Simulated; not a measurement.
AlAs: single-point calculation (part 2 of 2)

Continued. System: AlAs (slab, 32 atoms in the cell). Method: DFT PBE+D3(BJ), scalar-relativistic, plane waves, PAW, no spin polarisation; cutoff 420 eV, 2×2×1 k-mesh, Gaussian smearing of 0.05 eV. The structure derives from an entry of the Crystallography Open Database. It belongs to a series of runs on one base structure; here: the slab at its places in the relaxed adsorbed structure.

## Output, continued
```
  k-point 1: bands = ["-36.1526", "-36.1520", "-36.1468", "-36.1465", "-36.1396", "-36.1389", "-36.1377", "-36.1373", "-36.1337", "-36.1333", "-36.1248", "-36.1244", "-36.1243", "-36.1239", "-36.1215", "-36.1194", "-36.1186", "-36.1176", "-36.1112", "-36.1107", "-36.1095", "-36.1095", "-36.1071", "-36.1051", "-36.1041", "-36.1039", "-36.1000", "-36.0985", "-36.0918", "-36.0905", "-36.0876", "-36.0873", "-36.0861", "-36.0861", "-36.0859", "-36.0841", "-36.0704", "-36.0690", "-36.0632", "-36.0615",
      "-35.7996", "-35.7979", "-35.7867", "-35.7852", "-35.7810", "-35.7798", "-35.7701", "-35.7686", "-35.7684", "-35.7678", "-35.7595", "-35.7580", "-35.7521", "-35.7505", "-35.7477", "-35.7470", "-35.7425", "-35.7420", "-35.7319", "-35.7312", "-35.6471", "-35.6418", "-35.6350", "-35.6299", "-35.6276", "-35.6251", "-35.6224", "-35.6200", "-35.5819", "-35.5683", "-35.5607", "-35.5579", "-35.5566", "-35.5441", "-35.5431", "-35.5352", "-35.5325", "-35.5301", "-35.5222", "-35.5193",
      "-13.0167", "-12.9992", "-12.2471", "-12.2444", "-11.9853", "-11.9579", "-11.9024", "-11.8957", "-11.7760", "-11.7644", "-11.4994", "-11.4883", "-11.2968", "-11.2754", "-11.0368", "-11.0235", "-6.8589", "-6.8300", "-6.6704", "-6.6536", "-6.6397", "-6.5977", "-6.5292", "-6.5094", "-6.4191", "-6.4084", "-6.3562", "-6.3479", "-5.3410", "-5.2942", "-4.2623", "-4.2418", "-4.1017", "-4.0823", "-4.0509", "-4.0361", "-3.9358", "-3.9073", "-3.7794", "-3.7674",
      "-3.7639", "-3.7502", "-3.3657", "-3.3519", "-3.2679", "-3.2396", "-3.2303", "-3.1769", "-3.0111", "-2.9546", "-2.6882", "-2.6862", "-2.3716", "-2.3687", "-2.3627", "-2.3580", "-2.1828", "-2.1768", "-1.9717", "-1.9607", "-1.6747", "-1.6525", "-1.6407", "-1.6290", "-0.5401", "-0.5381", "-0.3188", "-0.3167", "-0.1064", "-0.0536", "0.3970", "0.4238", "0.7654", "0.8777", "1.1062", "1.1538", "1.3018", "1.3109", "1.5055", "1.5077",
      "1.5544", "1.5796", "1.6848", "1.7105", "1.7315", "1.7722", "1.9216", "1.9621", "2.3330", "2.3916", "2.9120", "2.9307", "3.0275", "3.0338", "3.0406", "3.0435"]
  k-point 2: bands = ["-36.1525", "-36.1522", "-36.1468", "-36.1465", "-36.1394", "-36.1390", "-36.1377", "-36.1374", "-36.1337", "-36.1333", "-36.1247", "-36.1244", "-36.1243", "-36.1240", "-36.1215", "-36.1194", "-36.1182", "-36.1179", "-36.1111", "-36.1108", "-36.1095", "-36.1095", "-36.1071", "-36.1048", "-36.1044", "-36.1039", "-36.1000", "-36.0985", "-36.0918", "-36.0905", "-36.0876", "-36.0873", "-36.0861", "-36.0861", "-36.0859", "-36.0841", "-36.0705", "-36.0690", "-36.0632", "-36.0616",
      "-35.7994", "-35.7980", "-35.7867", "-35.7853", "-35.7806", "-35.7802", "-35.7701", "-35.7686", "-35.7683", "-35.7678", "-35.7595", "-35.7580", "-35.7520", "-35.7505", "-35.7476", "-35.7471", "-35.7425", "-35.7420", "-35.7318", "-35.7313", "-35.6470", "-35.6418", "-35.6350", "-35.6299", "-35.6275", "-35.6252", "-35.6224", "-35.6201", "-35.5819", "-35.5683", "-35.5607", "-35.5579", "-35.5566", "-35.5441", "-35.5431", "-35.5352", "-35.5325", "-35.5301", "-35.5222", "-35.5193",
      "-12.8156", "-12.8049", "-12.2657", "-12.2574", "-12.2243", "-12.2209", "-12.0077", "-12.0055", "-11.6481", "-11.6384", "-11.4155", "-11.4104", "-11.3779", "-11.3713", "-11.1708", "-11.1661", "-6.6830", "-6.6761", "-6.6243", "-6.5759", "-6.2401", "-6.2109", "-6.1842", "-6.1820", "-5.8091", "-5.7957", "-5.7037", "-5.6825", "-5.4227", "-5.4083", "-4.8634", "-4.8451", "-4.4075", "-4.3877", "-4.3336", "-4.3182", "-4.2047", "-4.1950", "-4.1887", "-4.1766",
      "-3.8905", "-3.8713", "-3.7060", "-3.6992", "-3.6695", "-3.6477", "-3.4303", "-3.4200", "-3.1033", "-3.0880", "-2.8979", "-2.8657", "-2.8571", "-2.8433", "-2.5518", "-2.5472", "-2.4133", "-2.4074", "-2.2264", "-2.2253", "-1.7699", "-1.7568", "-1.5556", "-1.5467", "-0.3678", "-0.3667", "-0.3207", "-0.3106", "0.4770", "0.4858", "0.7414", "0.8475", "1.4306", "1.4428", "1.4508", "1.4818", "1.7937", "1.7968", "2.0911", "2.1047",
      "2.1265", "2.1401", "2.3320", "2.3501", "2.4389", "2.4444", "2.5664", "2.5699", "2.5889", "2.6242", "2.8390", "2.8564", "3.0077", "3.0371", "3.4359", "3.4428"]
  k-point 3: bands = ["-36.1525", "-36.1522", "-36.1468", "-36.1465", "-36.1394", "-36.1390", "-36.1377", "-36.1374", "-36.1337", "-36.1333", "-36.1247", "-36.1244", "-36.1243", "-36.1240", "-36.1215", "-36.1194", "-36.1182", "-36.1179", "-36.1111", "-36.1108", "-36.1095", "-36.1095", "-36.1071", "-36.1048", "-36.1044", "-36.1039", "-36.1000", "-36.0985", "-36.0918", "-36.0905", "-36.0876", "-36.0873", "-36.0861", "-36.0861", "-36.0859", "-36.0841", "-36.0705", "-36.0690", "-36.0632", "-36.0616",
      "-35.7994", "-35.7980", "-35.7867", "-35.7853", "-35.7806", "-35.7802", "-35.7701", "-35.7686", "-35.7683", "-35.7678", "-35.7595", "-35.7580", "-35.7520", "-35.7505", "-35.7476", "-35.7471", "-35.7425", "-35.7420", "-35.7318", "-35.7313", "-35.6470", "-35.6418", "-35.6350", "-35.6299", "-35.6275", "-35.6252", "-35.6224", "-35.6201", "-35.5819", "-35.5683", "-35.5607", "-35.5579", "-35.5566", "-35.5441", "-35.5431", "-35.5352", "-35.5325", "-35.5301", "-35.5222", "-35.5193",
      "-12.6670", "-12.6505", "-12.6415", "-12.6392", "-11.9807", "-11.9752", "-11.9694", "-11.9680", "-11.5810", "-11.5674", "-11.5593", "-11.5579", "-11.2713", "-11.2625", "-11.2562", "-11.2553", "-6.6544", "-6.6389", "-6.6220", "-6.5893", "-6.3285", "-6.3064", "-6.3018", "-6.2937", "-5.6949", "-5.6502", "-5.6489", "-5.6363", "-5.0791", "-5.0772", "-5.0700", "-5.0499", "-4.4405", "-4.4346", "-4.4239", "-4.4183", "-4.3891", "-4.3854", "-4.3609", "-4.3593",
      "-3.7161", "-3.6916", "-3.6910", "-3.6893", "-3.3021", "-3.2927", "-3.2790", "-3.2773", "-3.1167", "-3.1140", "-3.0940", "-3.0875", "-2.7923", "-2.7641", "-2.7548", "-2.7513", "-2.2751", "-2.2727", "-2.2666", "-2.2616", "-1.6760", "-1.6539", "-1.6439", "-1.6428", "-0.4455", "-0.4363", "-0.4359", "-0.4319", "0.5030", "0.5805", "0.5969", "0.6011", "1.3289", "1.3821", "1.4040", "1.4150", "1.9290", "1.9720", "1.9872", "1.9885",
      "2.1514", "2.1694", "2.1761", "2.1998", "2.6420", "2.6769", "2.6807", "2.6950", "2.9924", "3.0373", "3.0500", "3.0557", "3.5272", "3.5431", "3.5539", "3.5628"]
```

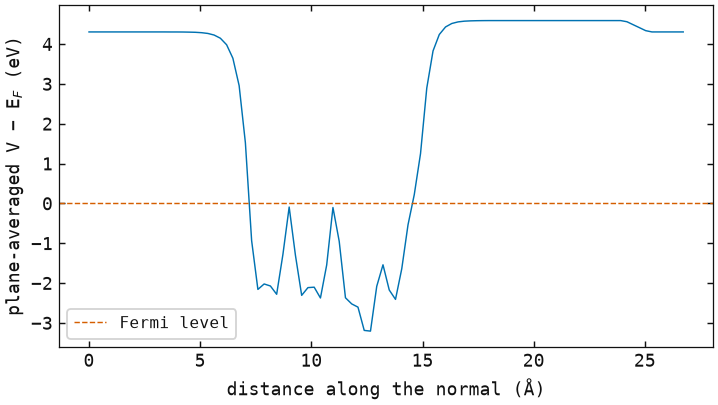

**Figure 1.** Plane average of the electrostatic potential energy of an electron across the cell, from the Fermi level. The vacuum level lies 4.59 eV above the Fermi level on the upper side and 4.30 eV on the lower.

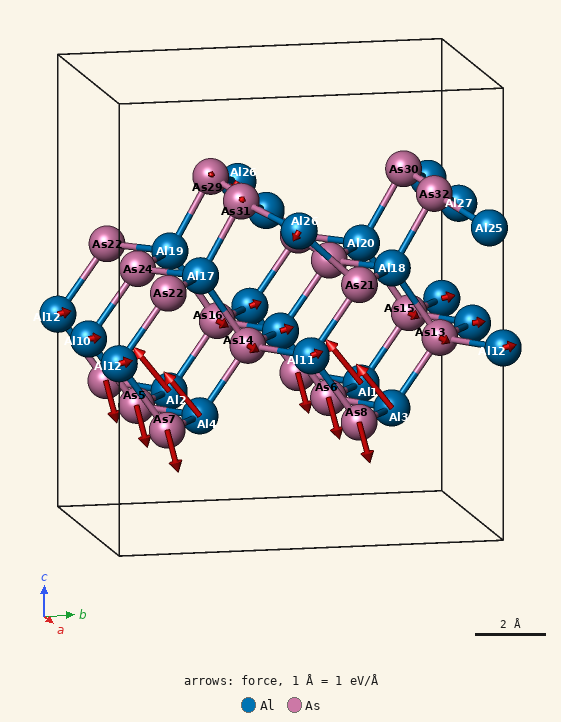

**Figure 2.** Forces on the atoms as red arrows (ball-and-stick view of the cell of the calculation, with the vacuum cut short, seen slightly off an axis; atoms are numbered from 1 in the order of the input); the smallest are left out. The largest act on Al2, Al4 (1.72 eV/Å); Al1, Al3 (1.71 eV/Å); As5, As7 (1.31 eV/Å); As6 (1.30 eV/Å), among others. The geometry is not a stationary point of this energy.

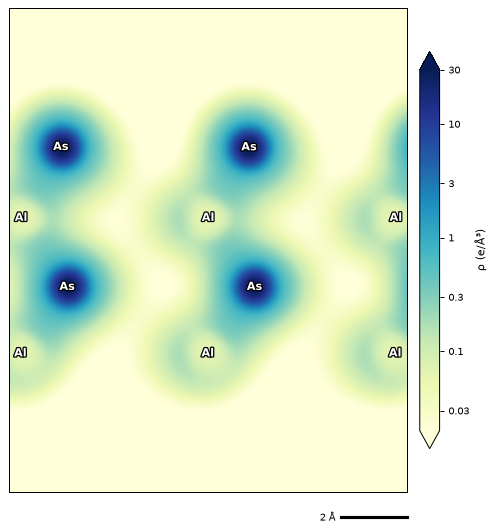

**Figure 3.** Valence pseudo-density on the (100) plane of the calculation cell, a cut from vacuum to vacuum. The section cuts through Al and As sites. Al–As (2.45 Å): ρ at the midpoint is about 0.47 e/Å³. Al–As (2.52 Å): ρ at the midpoint is about 0.42 e/Å³. The density dies away to nearly zero in the vacuum. The plotted fields are those of the smooth pseudo-waves, so they aren't physical inside the PAW spheres.

This output came from the following input.

## The input
```yaml
crystal:
  lattice:
    - [8.0103882437, 0.0, 0.0]
    - [0.0, 11.3283996941, 0.0]
    - [0.0, 0.0, 27.0052911828]
  atoms:
    - { symbol: Al, position: [0.25, 0.75, 0.2962382425] }
    - { symbol: Al, position: [0.25, 0.25, 0.2962382425] }
    - { symbol: Al, position: [0.75, 0.75, 0.2962382425] }
    - { symbol: Al, position: [0.75, 0.25, 0.2962382425] }
    - { symbol: As, position: [0.5, 0.125, 0.2962382425] }
    - { symbol: As, position: [0.5, 0.625, 0.2962382425] }
    - { symbol: As, position: [0.0, 0.125, 0.2962382425] }
    - { symbol: As, position: [0.0, 0.625, 0.2962382425] }
    - { symbol: Al, position: [0.5, 0.5, 0.3703939718] }
    - { symbol: Al, position: [0.5, 0.0, 0.3703939718] }
    - { symbol: Al, position: [0.0, 0.5, 0.3703939718] }
    - { symbol: Al, position: [0.0, 0.0, 0.3703939718] }
    - { symbol: As, position: [0.75, 0.875, 0.3703939718] }
    - { symbol: As, position: [0.75, 0.375, 0.3703939718] }
    - { symbol: As, position: [0.25, 0.875, 0.3703939718] }
    - { symbol: As, position: [0.25, 0.375, 0.3703939718] }
    - { symbol: Al, position: [0.749937825, 0.2518813843, 0.4479558085] }
    - { symbol: Al, position: [0.7507507083, 0.7508337233, 0.4479224761] }
    - { symbol: Al, position: [0.2499877812, 0.2519048263, 0.4479589008] }
    - { symbol: Al, position: [0.2492171305, 0.7508513817, 0.4479255885] }
    - { symbol: As, position: [-1.57366e-05, 0.6258707134, 0.445342412] }
    - { symbol: As, position: [-1.3799e-05, 0.1279797653, 0.4445643866] }
    - { symbol: As, position: [0.4999711876, 0.6270754711, 0.4450732924] }
    - { symbol: As, position: [0.4999554745, 0.1278612268, 0.444416934] }
    - { symbol: Al, position: [-8.348e-07, -0.0357426852, 0.5011411104] }
    - { symbol: Al, position: [-3.47521e-05, 0.468770303, 0.5061390453] }
    - { symbol: Al, position: [0.5000451809, -0.0358041752, 0.5009426291] }
    - { symbol: Al, position: [0.4998617583, 0.4626699025, 0.5017460203] }
    - { symbol: As, position: [0.250829167, 0.3580487115, 0.5270508747] }
    - { symbol: As, position: [0.250166549, 0.8603872125, 0.5267236596] }
    - { symbol: As, position: [0.7489907134, 0.3581265417, 0.5270170759] }
    - { symbol: As, position: [0.7498840845, 0.8603621852, 0.5267165924] }
basis:
  ecutwfc: 420
kpoints:
  mp_grid: { grid: [2, 2, 1] }
hamiltonian:
  xc: pbe
  dispersion: d3bj
scf:
  occupations: { method: gaussian, width: 0.05 }
output:
  forces: true
  eigenvalues: true
  write_density: true
  volumetric_format: npy
efield:
  axis: 3
  dipole_correction: true
  ramp_width: 0.04
```

Launched with:
```bash
dft run input.yaml --threads 4 --pin off --max-ram 10240MiB --backend cpu --events-out ev --progress --plain --runs-dir out
```

## Key numbers

```csv
quantity,value
outcome,converged
electrons treated,288
free energy,−86309.7125 eV
"vacuum level above the Fermi level, top face",4.59 eV
"vacuum level above the Fermi level, bottom face",4.30 eV
Fermi energy,−1.063 eV
gap on the k-point mesh,0.97 eV
vacuum level above the Fermi level (upper face),4.59 eV
largest force (length of the vector),1.723 eV/Å
hardware,"4 threads of Arm Neoverse V1, 24 GiB of memory available, shared host"
wall time,46 s (CPU time 3 min)
peak memory,7.6 GiB
```
